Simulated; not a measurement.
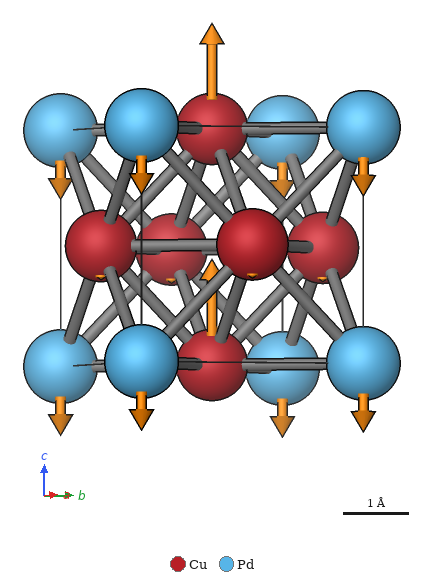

The lowest optical mode of solid Cu$_{3}$Pd, space group Pm-3m (No. 221), at the zone centre. The orange arrows give the relative displacements of the atoms. The picture is a ball-and-stick view of the cell of the calculation, seen from a free direction.

Method: DFT PBEsol, scalar-relativistic, plane waves, PAW.

Input file:
```yaml
crystal:
  lattice:
    - [3.655000153, 0.0, 0.0]
    - [0.0, 3.655000153, 0.0]
    - [0.0, 0.0, 3.6548490957]
  atoms:
    - { symbol: Cu, position: [0.0, 0.5, 0.5] }
    - { symbol: Cu, position: [0.5, 0.0, 0.5] }
    - { symbol: Cu, position: [0.5, 0.5, 0.0] }
    - { symbol: Pd, position: [0.0, 0.0, 0.0] }
basis:
  ecutwfc: 420
kpoints:
  mp_grid: { grid: [12, 12, 12] }
hamiltonian:
  xc: pbesol
scf:
  occupations: { method: fermi_dirac, width: 0.15 }
output:
  eigenvalues: true
phonons:
  method: dfpt
  eigenvectors: true
```

Command:
```bash
dft run input.yaml --threads 1 --pin off --max-ram 3072MiB --backend cpu --events-out ev --progress --plain --runs-dir out
```

The frequencies depend somewhat on the k-mesh and the smearing.

Question: Is the structure stable against all modes at this point?

Answer: Yes: this softest mode has a real frequency, and so have all others here. That speaks for this wave vector alone: the rest of the zone isn't judged here. This is the T₁u mode (triply degenerate; one member of the set is drawn) at 152 cm⁻¹, the lowest optical level, infrared-active by symmetry. All motion is along c; the kinetic energy is shared as Cu 70 %, Pd 30 %. In this calculation the crystal has no gap, so free carriers would screen its infrared response.

A run of the PBEsol phonon calculation behind this took 12 min of wall time on one thread of Arm Neoverse V2, with a peak memory of 2.2 GiB. The host was shared with other jobs. The program was a development build.
